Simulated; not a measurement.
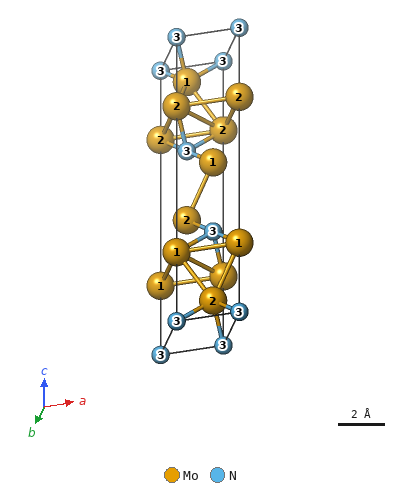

**Figure 1.** The input geometry (ball-and-stick view of the cell 3 times as large as that of the calculation, set on its symmetry axes, seen at an oblique angle; atoms are numbered from 1 in the order of the input). An atom can appear more than once, as a periodic image.

**Optical-spectrum calculation of Mo2N**

The run: optical-spectrum calculation of Mo2N (3 atoms in the cell). Method and program: DFT LDA, scalar-relativistic, plane waves, PAW, no spin polarisation.

The structure derives from a Materials Project entry. It belongs to a series of runs on one base structure; here: independent-particle dielectric function. Figures and captions count atoms from 1; the log counts them from 0 in places.

## The program's output
```
basis.fft_grid_basis auto: the FFT boxes are laid along the combinations [[1, 0, -1], [0, 1, -1], [0, 0, 1]] of the cell's own vectors, 2.861, 2.861 and 5.165 Å long. The dense box has 20×20×36 points. Along the cell's own vectors, as sized, it would have 36×36×36, 3.24 times as many. Of the 12 symmetry operations that the crystal satisfies within crystal.symmetry.tolerance (time reversal apart; of a slab, those that keep its plane) the dense box along the cell's own vectors carries 12, and the one as laid loses 8 of those. basis.fft_grid_basis: typed keeps the cell's own vectors: state it where this run's energies or levels are differenced outside the engine with another run's, or held beside a run that keeps those vectors.
scf.n_extra_bands = 12 over 17 filled bands (N_el = 33.0): the run solves 29 bands
Engine: dft, aarch64-unknown-linux-gnu
Pseudopotentials: kind: paw
Pseudopotential: Mo, paw, valence charge 14, recommended cutoff 420 eV (normal), Mo.paw
Pseudopotential: N, paw, valence charge 5, recommended cutoff 420 eV (normal), N.paw
Functional definition: SPW92
  exchange = slater_x
  correlation = pw_c
Crystal: 3 atoms, lattice volume = 34.690 Å³
Basis set: ecut = 420 eV, 671 PW (Γ), FFT grids on a1−a3, a2−a3, a3
Bands: 29, of which v1, the nominal top of the filled ones, is band 17 counted from 1 (16 counted from 0)
Symmetry: 12 space group operations
Space group: R-3m (ITA 166), of the structure as read, at distance tolerance 3.3e-5 Å
k-points: 580 of 5832
Non-local potential: Mo, projectors of the file, l = 0: 3, l = 1: 2, l = 2: 2, l = 3: 1
Non-local potential: N, projectors of the file, l = 0: 2, l = 1: 2, l = 2: 1
PAW form: soft (Blöchl's): semilocal exchange-correlation on the pseudo side does not see the compensation charge
PAW frozen core: Mo, regenerated for the run's functional, and the local potential with it (the file was generated under x = pbe(κ = 0.804, μ = 0.2195149727645171), c = pbe(β = 0.06672455060314922))
PAW frozen core: N, regenerated for the run's functional, and the local potential with it (the file was generated under x = pbe(κ = 0.804, μ = 0.2195149727645171), c = pbe(β = 0.06672455060314922))
PAW one-centre angular grid: Mo, 590 points (default); XC on 64 Gauss nodes
PAW one-centre angular grid: N, 110 points (default); XC on 64 Gauss nodes
Initial density: read from a saved state, or passed on in memory by an earlier SCF of this step, an earlier step, the calling program or the single point that the run made first
Initial wavefunctions: pseudopotential atomic-orbital guess
Functional: x = slater, c = lda
iter 1 solved again at ethr=2.23e-8 eV; its pass at ethr=3.10e-3 eV (dr2=7.36e-6 eV) is discarded
SCF iter   1: F=—  HF=-10060.886382 eV  |F-HF|=—  |Δ(HF+E_count)|=         —  Δρ=3.41e-7  dr2=1.73e-11  ethr=2.23e-8  ⟨swp⟩=3.2  Hψ=118834  notcnv=0
eigensolver tolerance schedule: the retry pair's looser diagonalisation over-reported the residual by 424791.20 of it (diagonalisation noise at an unbounded share of the residual, at the tolerance the schedule requests for it); recorded, not acted on — ethr = c·dr2/N_el stays at c = 1.0e-1
preconditioner: auto → Kerker (q_TF=auto, 2.706 Å⁻¹)  [metal: Δε(μ)=0.003 eV  Ē_g=13.588 eV  σ=0.150 eV  W_gap=0.00  n_scr=16 (ndim 8)  ℏωp=26.0 eV  f_vac=0.000  D(μ)=1.72/eV (n_scr^D=16)]
SCF iter   2: F=—  HF=-10060.886382 eV  |F-HF|=—  |Δ(HF+E_count)|=   1.33e-7  Δρ=1.65e-7  dr2=4.07e-12  ethr=1.00e-12  ⟨swp⟩=2.7  Hψ=29037  notcnv=0
iter 3 did not close the SCF: its close was put off for the readings that it lacked (scf_convergence_deferred on its scf_iter line)
SCF iter   3: F=-10060.886382 eV  HF=-10060.886382 eV  |F-HF|=1.82e-12  |Δ(HF+E_count)|=    0.00e0  Δρ=1.12e-7  dr2=1.85e-12  ethr=1.00e-12  ⟨swp⟩=1.0  Hψ=16820  notcnv=0
iter 4 did not close the SCF: its close was put off for the readings that it lacked (scf_convergence_deferred on its scf_iter line)
SCF iter   4: F=-10060.886382 eV  HF=-10060.886382 eV  |F-HF|=1.82e-12  |Δ(HF+E_count)|=  1.82e-12  Δρ=6.14e-8  dr2=5.61e-13  ethr=1.00e-12  ⟨swp⟩=1.0  Hψ=16820  notcnv=0
iter 5 did not close the SCF: its close was put off for the readings that it lacked (scf_convergence_deferred on its scf_iter line)
SCF iter   5: F=-10060.886382 eV  HF=-10060.886382 eV  |F-HF|=0.00e0  |Δ(HF+E_count)|=    0.00e0  Δρ=5.27e-8  dr2=4.17e-13  ethr=1.00e-12  ⟨swp⟩=1.0  Hψ=16820  notcnv=0
iter 6 did not close the SCF: its close was put off for the readings that it lacked (scf_convergence_deferred on its scf_iter line)
SCF iter   6: F=-10060.886382 eV  HF=-10060.886382 eV  |F-HF|=3.64e-12  |Δ(HF+E_count)|=  1.82e-12  Δρ=5.14e-8  dr2=3.96e-13  ethr=1.00e-12  ⟨swp⟩=1.0  Hψ=16820  notcnv=0
SCF iter   7: F=-10060.886382 eV  HF=-10060.886382 eV  |F-HF|=0.00e0  |Δ(HF+E_count)|=  3.64e-12  Δρ=5.11e-8  dr2=3.92e-13  ethr=1.00e-12  ⟨swp⟩=1.0  Hψ=36004  notcnv=0
SCF 1 converged in 7 iterations: F = -10060.886382 eV  dr2 = 3.92e-13
  greatest PAW one-centre occupation: 0.999 electrons in one spin orbital (limit 2), on the Mo atom at site 1 (counted from 0), in its partial waves of l = 0
NSCF: frozen V_eff on 2496 k-points
Optics k sum: 0 of 2496 k-points
Optics k sum: 125 of 2496 k-points
Optics k sum: 250 of 2496 k-points
Optics k sum: 375 of 2496 k-points
Optics k sum: 500 of 2496 k-points
Optics k sum: 624 of 2496 k-points
Optics k sum: 749 of 2496 k-points
Optics k sum: 874 of 2496 k-points
Optics k sum: 999 of 2496 k-points
Optics k sum: 1124 of 2496 k-points
Optics k sum: 1248 of 2496 k-points
Optics k sum: 1373 of 2496 k-points
Optics k sum: 1498 of 2496 k-points
Optics k sum: 1623 of 2496 k-points
Optics k sum: 1748 of 2496 k-points
Optics k sum: 1872 of 2496 k-points
Optics k sum: 1997 of 2496 k-points
Optics k sum: 2122 of 2496 k-points
Optics k sum: 2247 of 2496 k-points
Optics k sum: 2372 of 2496 k-points
Optics k sum: 2496 of 2496 k-points
Optics k sum: 0 of 2496 k-points
Optics k sum: 125 of 2496 k-points
Optics k sum: 250 of 2496 k-points
Optics k sum: 375 of 2496 k-points
Optics k sum: 500 of 2496 k-points
Optics k sum: 624 of 2496 k-points
Optics k sum: 749 of 2496 k-points
Optics k sum: 874 of 2496 k-points
Optics k sum: 999 of 2496 k-points
Optics k sum: 1124 of 2496 k-points
Optics k sum: 1248 of 2496 k-points
Optics k sum: 1373 of 2496 k-points
Optics k sum: 1498 of 2496 k-points
Optics k sum: 1623 of 2496 k-points
Optics k sum: 1748 of 2496 k-points
Optics k sum: 1872 of 2496 k-points
Optics k sum: 1997 of 2496 k-points
Optics k sum: 2122 of 2496 k-points
Optics k sum: 2247 of 2496 k-points
Optics k sum: 2372 of 2496 k-points
Optics k sum: 2496 of 2496 k-points
Optics k sum: 0 of 2496 k-points
Optics k sum: 125 of 2496 k-points
Optics k sum: 250 of 2496 k-points
Optics k sum: 375 of 2496 k-points
Optics k sum: 500 of 2496 k-points
Optics k sum: 624 of 2496 k-points
Optics k sum: 749 of 2496 k-points
Optics k sum: 874 of 2496 k-points
Optics k sum: 999 of 2496 k-points
Optics k sum: 1124 of 2496 k-points
Optics k sum: 1248 of 2496 k-points
Optics k sum: 1373 of 2496 k-points
Optics k sum: 1498 of 2496 k-points
Optics k sum: 1623 of 2496 k-points
Optics k sum: 1748 of 2496 k-points
Optics k sum: 1872 of 2496 k-points
Optics k sum: 1997 of 2496 k-points
Optics k sum: 2122 of 2496 k-points
Optics k sum: 2247 of 2496 k-points
Optics k sum: 2372 of 2496 k-points
Optics k sum: 2496 of 2496 k-points
SCF converged after 7 iterations
Free energy (F): -10060.886382 eV
Harris-Foulkes:  -10060.886382 eV  (|F-HF|=0.00e0)
Internal energy: -10060.758468 eV  (E = F + TS)
E sigma→0 (E₀):  -10060.822425 eV
Entropy (-TS):   -0.127914 eV (-42.638 meV/atom)
Fermi energy:    21.334754 eV
--- Per-component energies (eV) ---
  E_band       = -57.362809
  E_kinetic    = 1019.036080
  E_local      = -1633.081208  (includes V_loc(G=0)·N_el)
  E_nonlocal   = 342.020840
  E_hartree    = 532.675976
  E_xc         = -426.326803
  E_vxc        = -535.974455  (∫ρ·V_xc dr)
  E_paw        = -6296.851393  (= ΣΔE_a)
  E_vpaw       = -314.716171  (= ΣTr[D̂ρ^β])
  E_aug_tail   = 0.000166  (compensation charges beyond the density's cutoff)
  E_ewald      = -3599.257802
  E_core_change = 1.025676  (= ΣΔE_core)
  E_smearing   = -0.127914  (= −TS)
  E_closure    = 0.000000  (closes the sum)
  Σ components = -10060.886382   (vs F -10060.886382, Δ=0.00e0)
--- Band table (eV; the first three rows and the last of 580) ---
  k-point 0: bands = ["-39.9762", "-39.8029", "-14.7122", "-13.6205", "-13.6205", "-13.5924", "-13.4964", "-13.4964", "4.5087", "13.3334", "15.9077", "15.9077", "17.4034", "19.5641", "19.7433", "19.7433", "21.0177", "21.8028", "21.8028", "22.3966", "22.3966", "25.1822", "25.1822", "28.2213", "31.7030", "33.6075", "36.3008", "37.2461", "37.2461"]
  k-point 1: bands = ["-39.9708", "-39.8000", "-14.6985", "-13.6641", "-13.6272", "-13.5819", "-13.5298", "-13.5037", "4.5436", "13.4034", "15.7140", "15.9200", "17.5448", "19.5994", "19.6660", "19.8128", "20.6553", "21.7532", "21.9134", "22.4724", "22.6005", "25.0961", "25.2290", "28.5581", "31.7957", "33.6813", "36.4061", "37.2006", "37.3450"]
  k-point 2: bands = ["-39.9551", "-39.7917", "-14.6586", "-13.7583", "-13.6464", "-13.6255", "-13.5824", "-13.5245", "4.6412", "13.5961", "15.3022", "15.9486", "17.8031", "19.3575", "19.7381", "20.0089", "20.0912", "21.7132", "21.9039", "22.6005", "23.1491", "24.9809", "25.3772", "29.3872", "31.9819", "33.9509", "36.4433", "37.2995", "37.6219"]
  k-point 579: bands = ["-39.9335", "-39.8466", "-14.3015", "-14.0405", "-13.5999", "-13.5999", "-13.5177", "-13.5177", "4.7439", "13.0466", "16.1397", "16.1397", "17.1309", "19.3820", "19.7890", "19.7890", "20.9300", "20.9300", "21.7838", "22.4406", "22.4406", "25.5964", "25.5964", "26.0384", "34.4607", "36.2876", "38.7043", "39.9810", "40.8354"]
```

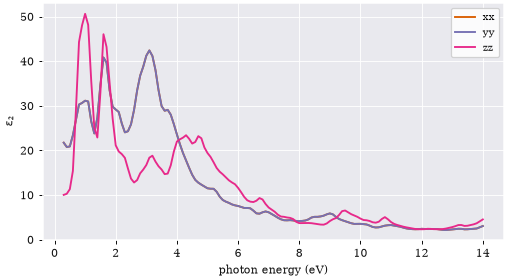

**Figure 2.** Imaginary part of the dielectric function from interband transitions of independent particles. Its largest value, about 43 on average over the axes, is at 1.6 eV.

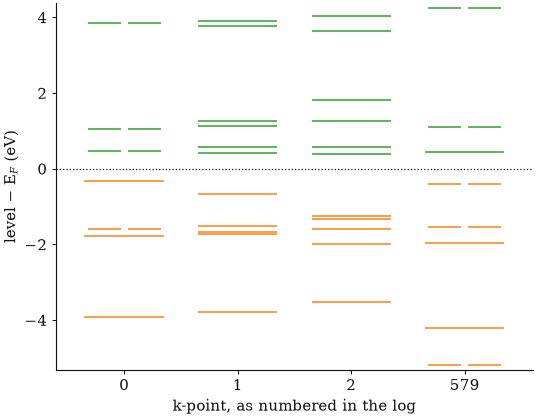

**Figure 3.** Kohn–Sham levels near the Fermi level (dotted) at the few k-points that the log prints; levels within 0.02 eV of each other stand side by side. The system is metallic on the full mesh.

The run was set up as follows.

## Input file
```yaml
crystal:
  lattice:
    - [1.4304202995, 0.825853545, 4.8942515191]
    - [-1.4304202995, 0.825853545, 4.8942515191]
    - [0.0, -1.65170709, 4.8942515191]
  atoms:
    - { symbol: Mo, position: [0.2432228622, 0.2432228622, 0.2432228622] }
    - { symbol: Mo, position: [0.7567771378, 0.7567771378, 0.7567771378] }
    - { symbol: "N", position: [0.0, 0.0, 0.0] }
basis:
  ecutwfc: 420
kpoints:
  mp_grid: { grid: [18, 18, 18] }
hamiltonian:
  xc: lda
scf:
  occupations: { method: fermi_dirac, width: 0.15 }
  n_extra_bands: 12
output:
  eigenvalues: true
  optics: { e_range: [0, 14], sigma: 0.1, nscf_kmesh: { grid: [30, 30, 30] } }
checkpoint:
  read: start.run
  write: ck
  compress: false
  write_wavefunctions: false
  write_every: 100000
```

Launch command:
```bash
dft run input.yaml --threads 1 --pin off --max-ram 3072MiB --backend cpu --events-out ev --progress --plain --runs-dir out
```

## Summary

```json
{"quantity": "outcome", "value": "converged"}
{"quantity": "space group (tolerance 0.01 Å)", "value": "R-3m (166)"}
{"quantity": "electrons treated", "value": "33"}
{"quantity": "free energy", "value": "−10060.8864 eV"}
{"quantity": "Fermi energy", "value": "21.335 eV"}
{"quantity": "gap on the k-point mesh", "value": "none (metallic)"}
{"quantity": "hardware", "value": "1 thread of Arm Neoverse V2, 24 GiB of memory available, shared host"}
{"quantity": "wall time", "value": "18 min"}
{"quantity": "peak memory", "value": "2 GiB"}
```

## Notes

Results are sensitive to the k-point mesh. Warnings of the run: the optical spectrum is taken on partly filled bands. The cell holds an odd number of electrons but the run has no spin polarisation.
